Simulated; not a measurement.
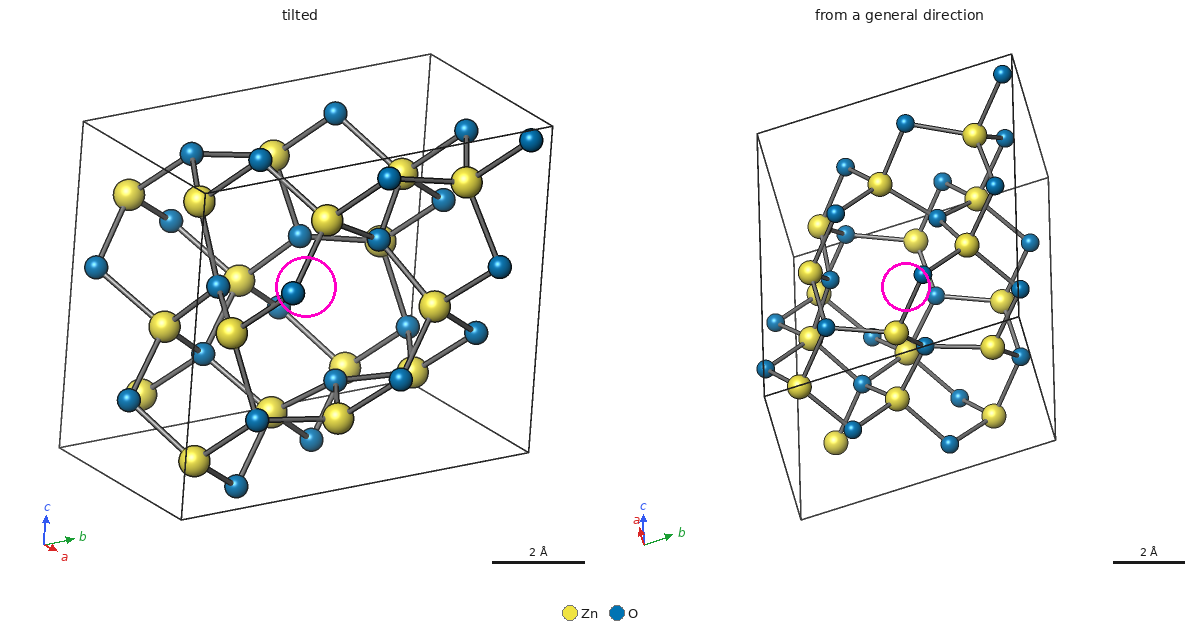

View slightly off an axis and from a general direction, drawn as a ball-and-stick model. The frame is the supercell; atoms at its boundary are shown with their periodic copies. The host is ZnO, in a cell of 36 sites, and the cell carries a charge of -1. A ring marks the defect's site.

### What imperfection does the supercell contain?

A zinc vacancy. Around the empty site lie four O at about 2.2 to 2.3 Å.

Results below were computed with DFT PBE, scalar-relativistic, plane waves, PAW; the settings were a 420 eV plane-wave basis, a 2×2×2 k-point mesh, Gaussian smearing of 0.01 eV, collinear spins.

### Does a spin moment come with the defect?

Yes, a net moment of 1.0 μB per cell in this solution, though bands are partly filled on the k-mesh, so it needn't be a moment of the defect.

The atoms were relaxed in the host's cell with DFT PBE, scalar-relativistic, plane waves, PAW.

Run time: the PBE relaxation behind this (35 atoms in its input) took 83 s on 4 threads of Intel Xeon Platinum 8375C (Ice Lake), with a peak memory of 2.1 GiB. The machine was shared, and the program was a development build.
